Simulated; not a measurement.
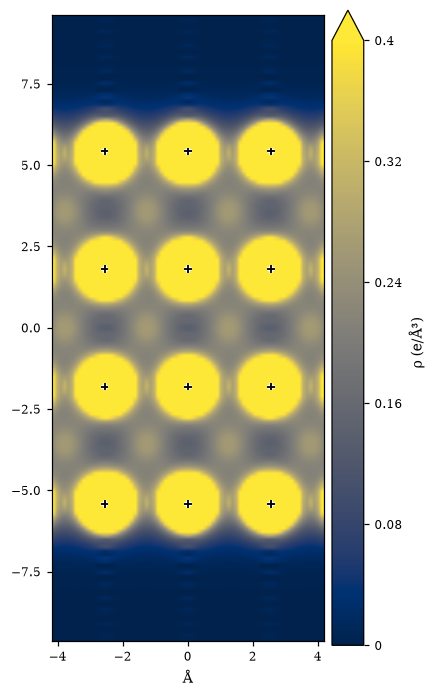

The valence electron density on a plane through atoms (crosses mark nuclei in the plane).

The calculation used Kohn-Sham DFT of a periodic cell, PBE, built-in PAW.

Candidates:
A. Cu (slab), a = 2.56 Å, b = 2.56 Å, c = 25.84 Å, α = 90.00°, β = 90.00°, γ = 90.00°. 
B. TiO2, a = 5.95 Å, b = 6.57 Å, c = 6.57 Å, α = 90.00°, β = 90.00°, γ = 90.00°. Space group Imma; a cell that goes back to a database of computed crystals (as listed there, or changed since), not necessarily the ambient phase.
C. TiCo, a = 2.99 Å, b = 2.99 Å, c = 2.99 Å, α = 90.00°, β = 90.00°, γ = 90.00°. Space group Pm-3m; a cell that goes back to a database of computed crystals (as listed there, or changed since), not necessarily the ambient phase; spin-polarised.

**Which candidate gave the map?**

Candidate A: Cu on the (010) plane of the calculation cell, a cut from vacuum to vacuum, which holds Cu. Cu–Cu (2.56 Å): ρ at the midpoint is about 0.31 e/Å³.

Run times: 3 timed runs behind this (inputs of 2 to 12 atoms) needed 1.9 to 22 s of wall time each, on 2 to 4 threads of Arm Neoverse V2. The hosts were shared, and the program was a development build.
